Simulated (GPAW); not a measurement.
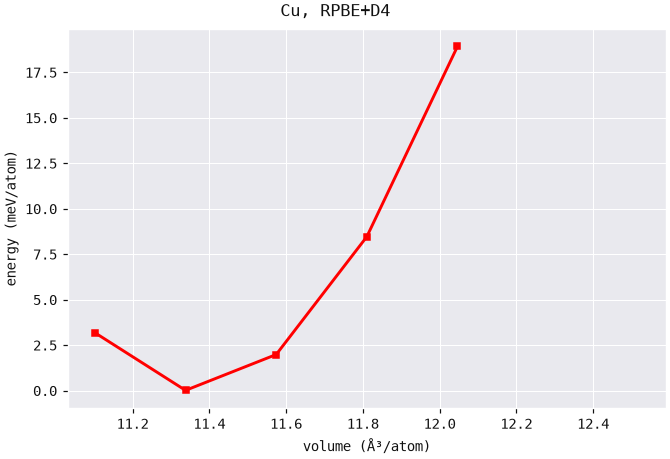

The figure shows the energy against volume for Cu, space group Fm-3m (No. 225).

The given structure:
```cif
data_structure
_symmetry_space_group_name_H-M 'P 1'
_symmetry_Int_Tables_number 1
_cell_length_a 2.5562
_cell_length_b 2.5562
_cell_length_c 2.5562
_cell_angle_alpha 60.000
_cell_angle_beta 60.000
_cell_angle_gamma 60.000
_cell_volume 11.81
loop_
_atom_site_label
_atom_site_type_symbol
_atom_site_fract_x
_atom_site_fract_y
_atom_site_fract_z
_atom_site_occupancy
Cu1 Cu 0.00000 0.00000 0.00000 1
```

Method: PAW DFT in plane waves, on a grid or in atomic orbitals, no spin polarisation; energies at scaled volumes of the given cell, shape and fractions fixed, counted from the fit's minimum, third-order Birch-Murnaghan fit (GPAW 26.7.0). Level: RPBE with D4.

- k mesh: 13×13×13
- occupations: Fermi–Dirac
- smearing width: 0.05 eV
- potentials: GPAW PAW data sets (gpaw data 1.2.1)
- wave cutoff: 600 eV
- program settings: basis pw

The points at volume 12.28 Å³/atom and 12.52 Å³/atom are left out of the plot. What values does the calculation give there?

| volume (Å³/atom) | energy (meV/atom) |
| --- | --- |
| 12.28 | 32.86 |
| 12.52 | 49.88 |

Time and hardware: the RPBE+D4 equation of state behind this took 80 s (wall time) on one thread of Arm Neoverse V1. The host was shared with other jobs.
